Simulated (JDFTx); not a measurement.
Geometry relaxation of YNiC2 (part 1 of 4)

YNiC2 (Amm2, 4 atoms in the cell), computed with Kohn-Sham DFT of a periodic cell, PBE with D3(BJ), PseudoDojo-SR-PBE-0.5-standard, spin-polarised (JDFTx 1.7.0 (patched build)).

The structure derives from a Materials Project entry.

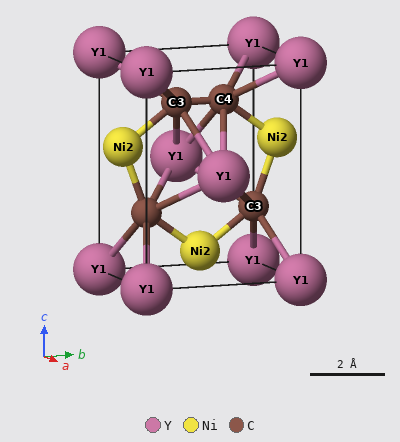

**Figure 1.** The starting structure (ball-and-stick view of the cell 2 times as large as that of the calculation, set on its symmetry axes, seen slightly off an axis; atoms are numbered from 1 in the order of the input). An atom can appear more than once, as a periodic image. Near neighbours in the periodic cell (some may lie outside the picture): Y has 8 C at 2.64 to 2.67 Å; Ni has 4 C at 1.93 to 1.98 Å; C has 1 C at 1.37 Å, 2 Ni at 1.93 to 1.98 Å and 4 Y at 2.64 to 2.67 Å.

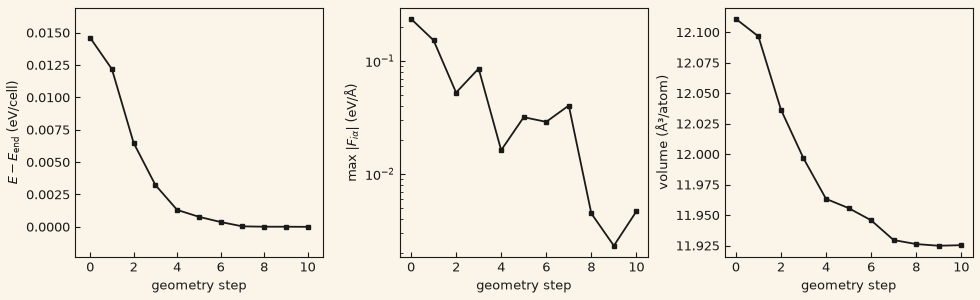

**Figure 2.** Progress of the relaxation, step by step (steps are counted from 0).

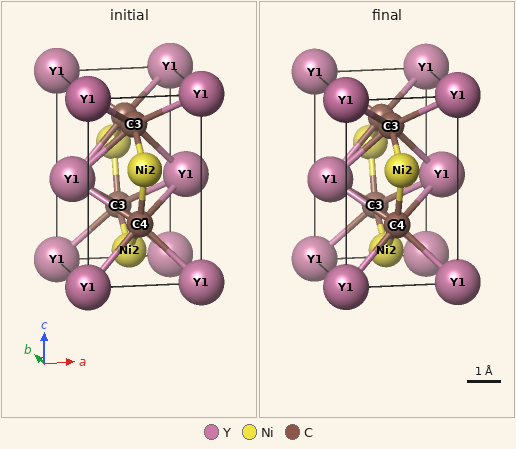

**Figure 3.** Before (left) and after (right) the relaxation, at one scale (ball-and-stick view of the cell 2 times as large as that of the calculation, set on its symmetry axes, seen slightly off an axis). After 10 geometry steps the energy has fallen by 14.6 meV per cell of the calculation. Largest force component: 0.24 eV/Å at the start, 0.0047 eV/Å at the end. The largest moves relative to the cell, 0.012 Å, are those of Y1, C3 and C4. Largest moves by element: C 0.012 Å, Y 0.012 Å, Ni 0.011 Å. The drawn cell changes as follows: a 3.611 → 3.555 Å (−1.5 %), b 4.486 → 4.520 Å (+0.8 %), c 5.982 → 5.937 Å (−0.8 %); the volume changes by −1.5 %. Distances before and after: Y1–C3 2.636 → 2.593 Å, Ni2–C3 1.978 → 1.986 Å. Among the angles that change: C3–Ni2–C4 107.8° → 109.9°. The space group stays Amm2 (No. 38). (Atoms are counted from 1 in the order of the input.)

The input that produced these results follows, with the program's output.

## Input
```
lattice \
    6.8228897345     0.0000000000     0.0000000000 \
    0.0000000000     4.2382698344    -4.2382698344 \
    0.0000000000     5.6526142819     5.6526142819
coords-type Lattice
ion Y      0.0000000000     0.0031364700     0.0031364700 1
ion Ni     0.5000000000     0.6134320900     0.6134320900 1
ion C      0.5000000000     0.1505910600     0.4558403800 1
ion C      0.5000000000     0.4558403800     0.1505910600 1

ion-species pseudo/Y.upf
ion-species pseudo/Ni.upf
ion-species pseudo/C.upf
elec-cutoff 49 392
elec-ex-corr gga-PBE
van-der-waals D3BJ
kpoint-folding 3 3 3
elec-smearing Fermi 0.0018374661
elec-n-bands 26
spintype z-spin
initial-magnetic-moments Ni 1
elec-initial-magnetization 1 no
electronic-SCF nIterations 100 energyDiffThreshold 1e-09
electronic-minimize nIterations 30 energyDiffThreshold 1e-7
forces-output-coords Cartesian
lattice-minimize nIterations 40 energyDiffThreshold 1e-6

dump-name run.$VAR
dump End Ecomponents EigStats BandEigs Kpoints Forces Stress
```

Launched with:
```bash
jdftx -c 1 -i YNiC2.in -o YNiC2.out
```

## Output
```
*************** JDFTx 1.7.0 (patched build) ***************

Input parsed successfully to the following command list (including defaults):
[... the input with its defaults ...]

---------- Setting up symmetries ----------

Found 8 point-group symmetries of the bravais lattice
Found 4 space-group symmetries with basis
Applied RMS atom displacement 0 bohrs to make symmetries exact.

---------- Initializing the Grid ----------
R =
[      6.82289            0            0  ]
[            0      4.23827     -4.23827  ]
[            0      5.65261      5.65261  ]
unit cell volume = 326.916
G =
[   0.920898          0         -0  ]
[         -0   0.741244   0.555777  ]
[          0  -0.741244   0.555777  ]
Minimum fftbox size, Smin = [  64  64  64  ]
Chosen fftbox size, S = [  64  64  64  ]

---------- Initializing tighter grid for wavefunction operations ----------
R =
[      6.82289            0            0  ]
[            0      4.23827     -4.23827  ]
[            0      5.65261      5.65261  ]
unit cell volume = 326.916
G =
[   0.920898          0         -0  ]
[         -0   0.741244   0.555777  ]
[          0  -0.741244   0.555777  ]
Minimum fftbox size, Smin = [  44  48  48  ]
Chosen fftbox size, S = [  48  48  48  ]

---------- Exchange Correlation functional ----------
Initalized PBE GGA exchange.
Initalized PBE GGA correlation.

---------- Setting up pseudopotentials ----------
Width of ionic core gaussian charges (only for fluid interactions / plotting) set to 0

Reading pseudopotential file 'pseudo/Y.upf':
  'Y' pseudopotential, 'PBE' functional
  Generated using ONCVPSP code by D. R. Hamann
  11 valence electrons, 4 orbitals, 6 projectors, 1001 radial grid points, with lMax = 2
    4S    l: 0   occupation:  2.0   eigenvalue: -1.763769
    4P    l: 1   occupation:  6.0   eigenvalue: -1.025920
    4D    l: 2   occupation:  1.0   eigenvalue: -0.092453
    5S    l: 0   occupation:  2.0   eigenvalue: -0.150767
  Core radius for overlap checks: 1.53 bohrs.

Reading pseudopotential file 'pseudo/Ni.upf':
  'Ni' pseudopotential, 'PBE' functional
  Generated using ONCVPSP code by D. R. Hamann
  18 valence electrons, 4 orbitals, 6 projectors, 1001 radial grid points, with lMax = 2
    3S    l: 0   occupation:  2.0   eigenvalue: -4.081355
    3P    l: 1   occupation:  6.0   eigenvalue: -2.623460
    3D    l: 2   occupation:  8.0   eigenvalue: -0.326118
    4S    l: 0   occupation:  2.0   eigenvalue: -0.207378
  Core radius for overlap checks: 1.60 bohrs.

Reading pseudopotential file 'pseudo/C.upf':
  'C' pseudopotential, 'PBE' functional
  Generated using ONCVPSP code by D. R. Hamann
  4 valence electrons, 2 orbitals, 4 projectors, 1001 radial grid points, with lMax = 1
    2S    l: 0   occupation:  2.0   eigenvalue: -0.505335
    2P    l: 1   occupation:  2.0   eigenvalue: -0.194238
  Core radius for overlap checks: 1.21 bohrs.

Initialized 3 species with 4 total atoms.

Folded 1 k-points by 3x3x3 to 27 k-points.

---------- Setting up k-points, bands, fillings ----------
Adding inversion symmetry to k-mesh for non-inversion-symmetric unit cell.
Reduced to 8 k-points under symmetry.
Computing the number of bands and number of electrons
Calculating initial fillings.
nElectrons:  37.000000   nBands: 26   nStates: 16

----- Setting up reduced wavefunction bases (one per k-point) -----
average nbasis = 5359.889 , ideal nbasis = 5355.801

Initializing DFT-D3(BJ) calculator:
	Parameters set for gga-PBE functional
	s6:  1.000  s8:  0.787
	a1:  0.429  a2:  4.441
	Per-atom parameters loaded for:
	 Y:  sqrtQ[a0]:  7.972  Rcov[a0]:  2.778  CN: [ 0.00 1.92 2.89 ]
	Ni:  sqrtQ[a0]:  5.285  Rcov[a0]:  1.871  CN: [ 0.00 1.79 6.55 6.29 ]
	 C:  sqrtQ[a0]:  3.105  Rcov[a0]:  1.417  CN: [ 0.00 0.99 2.00 3.00 3.98 ]

---------- Setting up ewald sum ----------
Optimum gaussian width for ewald sums = 2.181284 bohr.
Real space sum over 1331 unit cells with max indices [  5  5  5  ]
Reciprocal space sum over 2197 terms with max indices [  6  6  6  ]

Computing DFT-D3 correction:
# coordination-number Y 17.180
# coordination-number Ni 9.171
# coordination-number C 6.524 6.524
# diagonal-C6 Y 451.08
# diagonal-C6 Ni 128.83
# diagonal-C6 C 18.21 18.21
EvdW_6 =   -0.025016
EvdW_8 =   -0.019433

---------- Allocating electronic variables ----------
Initializing wave functions:  linear combination of atomic orbitals
Y pseudo-atom occupations:   s ( 2 2 )  p ( 6 )  d ( 1 )
Ni (M=1) pseudo-atom majority spin occupations:   s ( 1 0.5 )  p ( 3 )  d ( 5 )
Ni (M=1) pseudo-atom minority spin occupations:   s ( 1 0 )  p ( 3 )  d ( 4.5 )
C pseudo-atom occupations:   s ( 2 )  p ( 2 )
	FillingsUpdate:  mu: +0.800653438  nElectrons: 37.000000  magneticMoment: [ Abs: 0.29944  Tot: -0.03383 ]
LCAOMinimize: Iter:   0  F: -206.8473680868039537  |grad|_K:  6.812e-02  alpha:  1.000e+00
	FillingsUpdate:  mu: +0.622737648  nElectrons: 37.000000  magneticMoment: [ Abs: 0.36959  Tot: +0.32826 ]
LCAOMinimize: Iter:   1  F: -211.7123215706434110  |grad|_K:  1.427e-02  alpha:  3.755e-01  linmin: -6.641e-03  cgtest: -1.320e-01
LCAOMinimize: 	Wrong curvature in test step, increasing alphaT to 1.126624e+00.
[... 58 lines of inner loops ...]
LCAOMinimize: 	Predicted alpha/alphaT>3.000000, increasing alphaT to 6.603283e-01.
	FillingsUpdate:  mu: +0.564572601  nElectrons: 37.000000  magneticMoment: [ Abs: 0.09562  Tot: +0.06730 ]
LCAOMinimize: Iter:  24  F: -214.0783114680305914  |grad|_K:  5.127e-06  alpha:  9.490e-01  linmin:  9.670e-04  cgtest:  1.587e-02
LCAOMinimize: Converged (|Delta F|<1.000000e-06 for 2 iters).

--------- Lattice Minimization ---------

Computing DFT-D3 correction:
# coordination-number Y 17.180
# coordination-number Ni 9.171
# coordination-number C 6.524 6.524
# diagonal-C6 Y 451.08
# diagonal-C6 Ni 128.83
# diagonal-C6 C 18.21 18.21
EvdW_6 =   -0.025016
EvdW_8 =   -0.019433

-------- Electronic minimization -----------
Will mix electronic density at each iteration.
	FillingsUpdate:  mu: +0.564572601  nElectrons: 37.000000  magneticMoment: [ Abs: 0.09562  Tot: +0.06730 ]
	FillingsUpdate:  mu: +0.539155398  nElectrons: 37.000000  magneticMoment: [ Abs: 0.09562  Tot: +0.06730 ]
SCF: Cycle:  0   F: -214.173115858428901   dF: -9.480e-02   |Residual|: 3.055e-01   |deigs|: 1.628e-02
	FillingsUpdate:  mu: +0.508051409  nElectrons: 37.000000  magneticMoment: [ Abs: 0.02965  Tot: +0.01791 ]
SCF: Cycle:  1   F: -214.047300556076522   dF: +1.258e-01   |Residual|: 3.192e-01   |deigs|: 6.400e-02
	FillingsUpdate:  mu: +0.524124764  nElectrons: 37.000000  magneticMoment: [ Abs: 0.01793  Tot: +0.01258 ]
SCF: Cycle:  2   F: -214.239412186495514   dF: -1.921e-01   |Residual|: 1.052e-01   |deigs|: 4.477e-02
	FillingsUpdate:  mu: +0.519377662  nElectrons: 37.000000  magneticMoment: [ Abs: 0.01019  Tot: -0.00270 ]
SCF: Cycle:  3   F: -214.246399503230805   dF: -6.987e-03   |Residual|: 1.950e-02   |deigs|: 9.933e-03
	FillingsUpdate:  mu: +0.518606019  nElectrons: 37.000000  magneticMoment: [ Abs: 0.00546  Tot: -0.00011 ]
SCF: Cycle:  4   F: -214.246717890885151   dF: -3.184e-04   |Residual|: 8.637e-03   |deigs|: 1.661e-03
	FillingsUpdate:  mu: +0.519065350  nElectrons: 37.000000  magneticMoment: [ Abs: 0.00261  Tot: +0.00059 ]
SCF: Cycle:  5   F: -214.246799830610570   dF: -8.194e-05   |Residual|: 1.842e-03   |deigs|: 9.804e-04
	FillingsUpdate:  mu: +0.518974397  nElectrons: 37.000000  magneticMoment: [ Abs: 0.00106  Tot: +0.00016 ]
SCF: Cycle:  6   F: -214.246804166862489   dF: -4.336e-06   |Residual|: 6.047e-04   |deigs|: 1.617e-04
	FillingsUpdate:  mu: +0.518964147  nElectrons: 37.000000  magneticMoment: [ Abs: 0.00032  Tot: -0.00001 ]
SCF: Cycle:  7   F: -214.246804621924611   dF: -4.551e-07   |Residual|: 5.215e-04   |deigs|: 3.048e-05
	FillingsUpdate:  mu: +0.518997842  nElectrons: 37.000000  magneticMoment: [ Abs: 0.00029  Tot: +0.00001 ]
SCF: Cycle:  8   F: -214.246805017616310   dF: -3.957e-07   |Residual|: 1.647e-04   |deigs|: 8.094e-05
	FillingsUpdate:  mu: +0.518990497  nElectrons: 37.000000  magneticMoment: [ Abs: 0.00010  Tot: -0.00000 ]
SCF: Cycle:  9   F: -214.246805128947614   dF: -1.113e-07   |Residual|: 3.514e-05   |deigs|: 2.712e-05
	FillingsUpdate:  mu: +0.518988688  nElectrons: 37.000000  magneticMoment: [ Abs: 0.00007  Tot: -0.00000 ]
SCF: Cycle: 10   F: -214.246805156033787   dF: -2.709e-08   |Residual|: 5.188e-05   |deigs|: 1.323e-05
	FillingsUpdate:  mu: +0.518990774  nElectrons: 37.000000  magneticMoment: [ Abs: 0.00004  Tot: +0.00000 ]
SCF: Cycle: 11   F: -214.246805171211520   dF: -1.518e-08   |Residual|: 1.918e-05   |deigs|: 1.163e-05
	FillingsUpdate:  mu: +0.518991270  nElectrons: 37.000000  magneticMoment: [ Abs: 0.00003  Tot: +0.00000 ]
SCF: Cycle: 12   F: -214.246805175651502   dF: -4.440e-09   |Residual|: 1.085e-05   |deigs|: 9.329e-06
	FillingsUpdate:  mu: +0.518991599  nElectrons: 37.000000  magneticMoment: [ Abs: 0.00002  Tot: +0.00000 ]
SCF: Cycle: 13   F: -214.246805177654352   dF: -2.003e-09   |Residual|: 3.536e-06   |deigs|: 8.068e-06
	FillingsUpdate:  mu: +0.518991666  nElectrons: 37.000000  magneticMoment: [ Abs: 0.00001  Tot: +0.00000 ]
SCF: Cycle: 14   F: -214.246805178286792   dF: -6.324e-10   |Residual|: 1.532e-06   |deigs|: 7.126e-06
	FillingsUpdate:  mu: +0.518991581  nElectrons: 37.000000  magneticMoment: [ Abs: 0.00001  Tot: -0.00000 ]
SCF: Cycle: 15   F: -214.246805178572657   dF: -2.859e-10   |Residual|: 1.378e-06   |deigs|: 1.950e-05
SCF: Converged (|Delta E|<1.000000e-09 for 2 iters).

Setting wave functions to eigenvectors of Hamiltonian

Computing DFT-D3 correction:
# coordination-number Y 17.180
# coordination-number Ni 9.171
# coordination-number C 6.524 6.524
# diagonal-C6 Y 451.08
# diagonal-C6 Ni 128.83
# diagonal-C6 C 18.21 18.21
EvdW_6 =   -0.025016
EvdW_8 =   -0.019433
# Lattice vectors:
R =
[      6.82289            0            0  ]
[            0      4.23827     -4.23827  ]
[            0      5.65261      5.65261  ]
unit cell volume = 326.916

# Strain tensor in Cartesian coordinates:
[            0            0            0  ]
[            0            0            0  ]
[            0            0            0  ]

# Stress tensor in Cartesian coordinates [Eh/a0^3]:
[  0.000124972            0            0  ]
[            0 -9.96206e-06            0  ]
[            0            0  5.74719e-05  ]

# Ionic positions in lattice coordinates:
ion Y   0.000000000000000   0.003136470000000   0.003136470000000 1
ion Ni   0.500000000000000   0.613432090000000   0.613432090000000 1
ion C   0.500000000000000   0.150591060000000   0.455840380000000 1
ion C   0.500000000000000   0.455840380000000   0.150591060000000 1

# Forces in Cartesian coordinates:
force Y   0.000000000000000   0.000000000000000   0.002495217704512 1
force Ni   0.000000000000000  -0.000000000000000   0.004609543148559 1
force C   0.000000000000000  -0.001572248561510  -0.003554943410889 1
force C   0.000000000000000   0.001572248561510  -0.003554943410889 1

# Energy components:
   Eewald =     -133.0463434819690178
       EH =       73.3120042632510120
     Eloc =     -203.2890366695954754
      Enl =      -22.5772110896638338
     EvdW =       -0.0444497353667329
      Exc =      -33.7176089791606017
 Exc_core =        6.4834300347079079
       KE =       98.6326556727047716
-------------------------------------
     Etot =     -214.2465599850919773
       TS =        0.0002451934806818
-------------------------------------
        F =     -214.2468051785726573

LatticeMinimize: Iter:   0  F: -214.246805178572657  |grad|_K:  1.003e-02

#--- Lowdin population analysis ---
# oxidation-state Y +0.539
# magnetic-moments Y -0.000
# oxidation-state Ni +0.800
# magnetic-moments Ni +0.000
# oxidation-state C -0.570 -0.570
# magnetic-moments C +0.000 +0.000

Computing DFT-D3 correction:
# coordination-number Y 17.206
# coordination-number Ni 9.176
# coordination-number C 6.529 6.529
# diagonal-C6 Y 451.08
# diagonal-C6 Ni 128.83
# diagonal-C6 C 18.21 18.21
EvdW_6 =   -0.025047
EvdW_8 =   -0.019457
```
